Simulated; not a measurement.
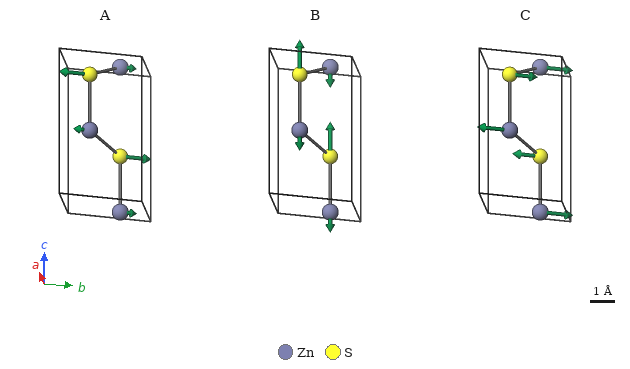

Three optical modes of crystalline ZnS at the zone centre, in no order (one member of each degenerate set). The green arrows give the relative displacements of the atoms. A ball-and-stick model of the cell of the calculation, seen from a free direction.

The calculation used DFT r2SCAN, scalar-relativistic, plane waves, PAW. (plane-wave cutoff 500 eV; k-point mesh 6 × 6 × 4; occupations gaussian; smearing width 0.05 eV; no spin polarisation)

Frequencies are those without the non-analytic (LO–TO) term.

### Order them from the lowest to the highest frequency (imaginary ones first).

C (77 cm⁻¹), B (231 cm⁻¹), A (299 cm⁻¹). C, E₂: All motion is along b; atoms of one kind move against one another, with no net shift of any sublattice; it mainly bends the S–Zn bonds; the kinetic energy is shared as Zn 74 %, S 26 %. B, A₁: The S sublattice moves against the Zn sublattice, along c; it stretches the S–Zn bonds (2.40 Å); the kinetic energy is shared as S 67 %, Zn 33 %. A, E₂: All motion is along b; atoms of one kind move against one another, with no net shift of any sublattice; it stretches short S–Zn bonds (2.31 Å); the kinetic energy is shared as S 74 %, Zn 26 %.

The r2SCAN phonon run behind this took 22 s on 2 threads of Intel Xeon 6975P-C (Granite Rapids), with a peak memory of 0.73 GiB. The command was `dft run input.yaml --threads 2 --pin off --max-ram 5120MiB --backend cpu --events-out ev --progress --plain --runs-dir out`. The host was shared with other jobs. The program was a development build.
